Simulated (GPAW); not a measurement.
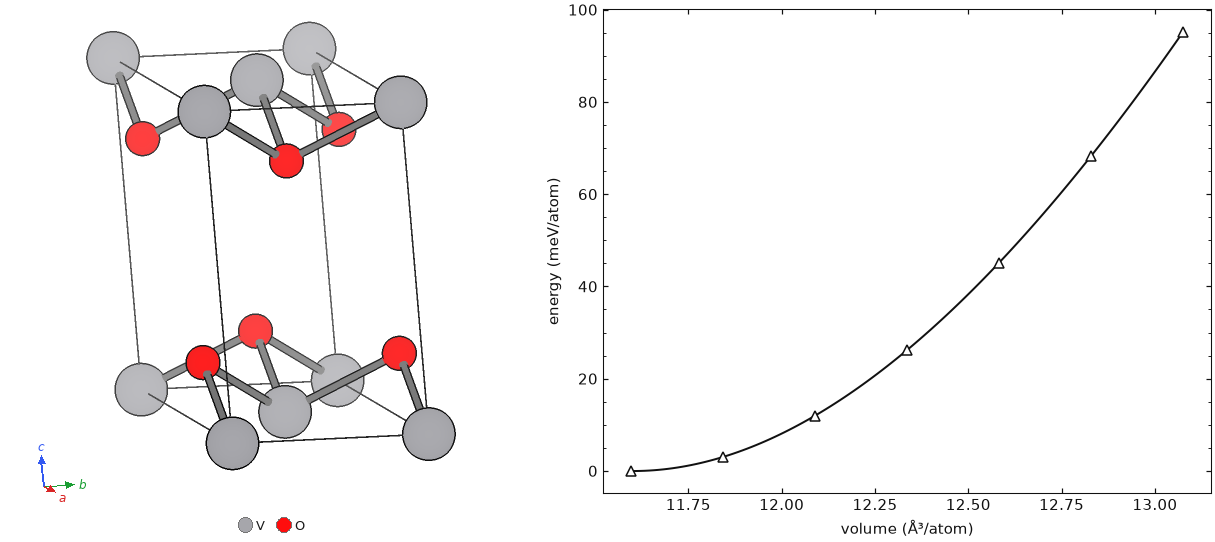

The plot gives the computed energy against volume for VO₂, space group C2/m (No. 12). The conventional cell is drawn beside the plot.

The given structure:
```
V O
1.0
     2.51207   -1.53360    0.00000
     2.51207    1.53360    0.00000
    -1.55291    0.00000    4.80323
V O
1 2
Direct
  0.00000 0.00000 0.00000
  0.26167 0.26167 0.79892
  0.73833 0.73833 0.20108
```

Method: PAW DFT in plane waves, on a grid or in atomic orbitals, collinear spins; energies at scaled volumes of the given cell, shape and fractions fixed, counted from the fit's minimum, third-order Birch-Murnaghan fit (GPAW 26.7.0). Level: PBEsol, collinear spin.

```json
{"setting": "k mesh", "value": "10×10×6"}
{"setting": "occupations", "value": "Fermi–Dirac"}
{"setting": "smearing width", "value": "0.05 eV"}
{"setting": "potentials", "value": "PAW data sets made by gpaw setup for the functional"}
{"setting": "wave cutoff", "value": "800 eV"}
{"setting": "program settings", "value": "basis pw"}
```

From this curve and the settings, what does the calculation give for the pressure at the same points?

The pressure falls from −0.06 GPa at volume 11.60 Å³/atom to −18.75 GPa at 13.08 Å³/atom.

```csv
volume (Å³/atom),pressure (GPa)
11.60,-0.06
11.84,-4.12
12.09,-7.74
12.34,-10.98
12.58,-13.87
12.83,-16.45
13.08,-18.75
```

Caveats: the fit and the printed pressures don't fully agree, or the minimum lies near the end of the range; shape and atomic fractions are frozen while scaling, which makes layered, chain and framework solids too stiff.

The PBEsol equation of state behind this (3 atoms in its input) took 9.7 min of wall time on 4 MPI ranks of Arm Neoverse V1. The host was shared with other jobs.
